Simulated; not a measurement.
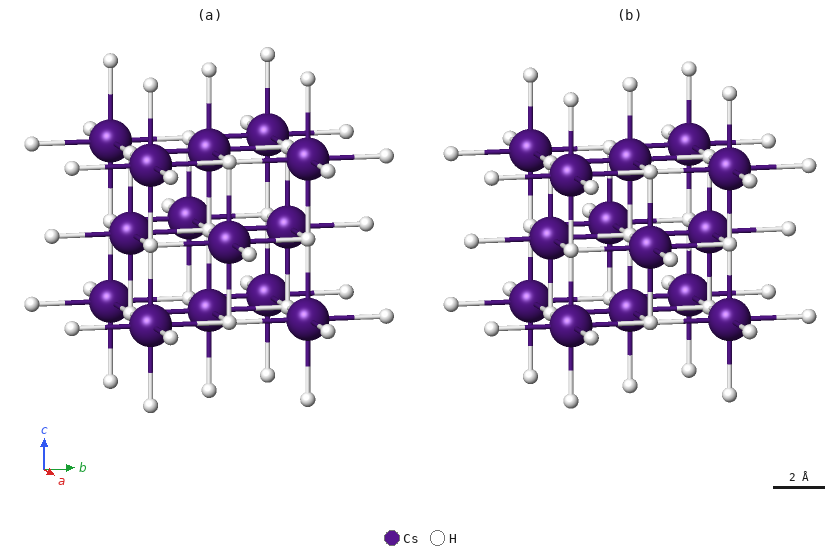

Left: crystalline CsH (set up in Fm-3m). Right: the same structure after one change, at the same scale. The picture is a ball-and-stick view of the conventional cell (2 times the calculation's cell), seen slightly off an axis. Lengths and directions refer to the drawn axes.

Computed with DFT PBE, scalar-relativistic, plane waves, PAW. (plane-wave cutoff 420 eV; k-point mesh 6 × 6 × 4; occupations gaussian; smearing width 0.02 eV; no spin polarisation)

### What distinguishes the right structure from the left one?

Uniaxial strain along c, −6.0 %, is applied. The a and b axes and the atoms are relaxed.

### How do the computed properties respond?

It costs 9.8 meV per atom. The pressure goes from 0.0 to 0.6 GPa. The principal stresses (compression positive) are 1.7 GPa along c and none across it. The gap on the k-mesh: 2.36 eV before, 2.28 eV after. The drawn cell changes as follows: a = b 6.433 → 6.490 Å (+0.9 %), c 6.433 → 6.047 Å (−6.0 %); the volume changes by −4.3 %. The atoms keep their places relative to the cell (all moves are under 0.005 Å). Among the bonded contacts that change: Cs–H 3.217 → 3.024 to 3.245 Å. The space group (tolerance 0.01 Å) goes from Fm-3m (No. 225) to I4/mmm (No. 139).

Wall time of the runs with 4 atoms in the input, where recorded: PBE single point, 3.4 s; PBE cell relaxation, 14 s. They ran on one thread (processor not recorded). This isn't a like-for-like benchmark. The program was a development build.
